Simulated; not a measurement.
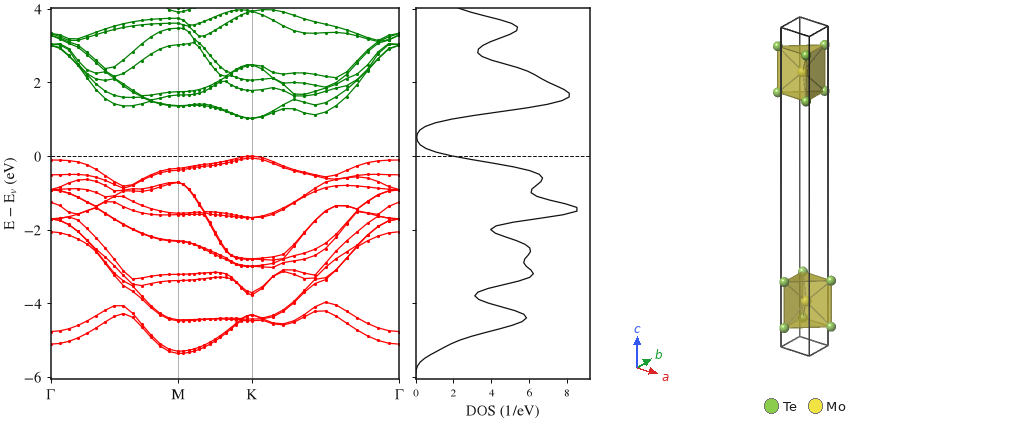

Band structure and density of states, beside the structure. Energies are counted from the top of the valence band. The DOS curve is built from the levels of the k mesh with Gaussians 0.55 eV wide, which also blur the band edges; ripples of that width can come from the mesh.

Structure: a slab of MoTe2, 6 atoms in the cell.

LDA, built-in PAW, no spin polarisation, no spin-orbit coupling, 9×9×2 k mesh, 420 eV cutoff, Fermi-Dirac smearing of 0.05 eV.

**Metal, semiconductor or insulator, and what is the gap?**

A semiconductor. The gap along this path is 1.02 eV and direct: both edges lie at K.

**How much do the top valence band and the lowest conduction band disperse along the path?**

The top valence band spans 0.8 eV and the lowest conduction band 2.0 eV.

**How many bands meet at the valence-band top?**

The top valence level at K is a single band, not degenerate (spin aside). The next level lies only 0.05 eV lower.

Spin-orbit coupling is left out, which matters for Te and Mo. The PAW data sets were made with another functional. The spacing between the layers, which shifts such gaps, was taken as given. LDA, GGA and most meta-GGA functionals understate gaps.

Run time: a run of the LDA band structure behind this (6 atoms in its input) needed 88 s of wall time on one thread of Intel Xeon at 2.3 GHz, with a peak memory of 1.1 GiB. Launch command: `dft run input.yaml --threads 1 --pin off --max-ram 3584MiB --backend cpu --events-out ev --progress --plain --runs-dir out`. The host was shared, so the time is rough. The program was a development build.
